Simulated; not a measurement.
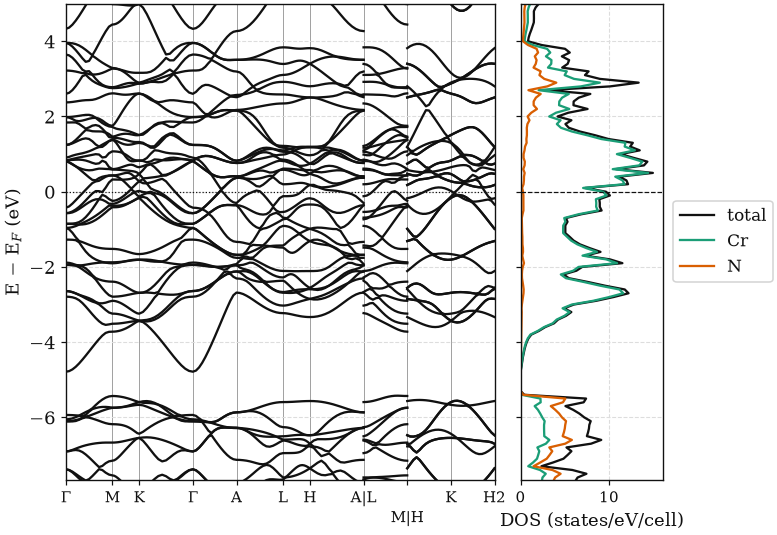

What does this figure show?

Band structure and density of states of Cr₂N, space group P-31m (No. 162), 9 atoms in the cell. Method: DFT PBEsol, scalar-relativistic, plane waves, PAW, no spin polarisation, 12×12×8 k mesh, 420 eV cutoff. Energies are counted from the Fermi level. The partial curves are projected on Löwdin-orthogonalised atomic shells.

A metal: 3 bands cross the Fermi level along this path. At M the nearest levels lie 0.24 eV below and 0.33 eV above the Fermi level. The density of states at the Fermi level is about 9.6 per eV and cell (mean within 0.25 eV), or 1.1 per atom. By projected weight, the states within 0.3 eV of the Fermi level are Cr almost alone.

The run has no spin polarisation, so a magnetic state may lie lower. The cell is at −10 GPa in this functional.

The PBEsol single point behind this (9 atoms in its input) needed 2.4 min of wall time on 2 threads of Arm Neoverse V1, with a peak memory of 1.4 GiB. The host was shared, so the time is rough. The program was a development build.
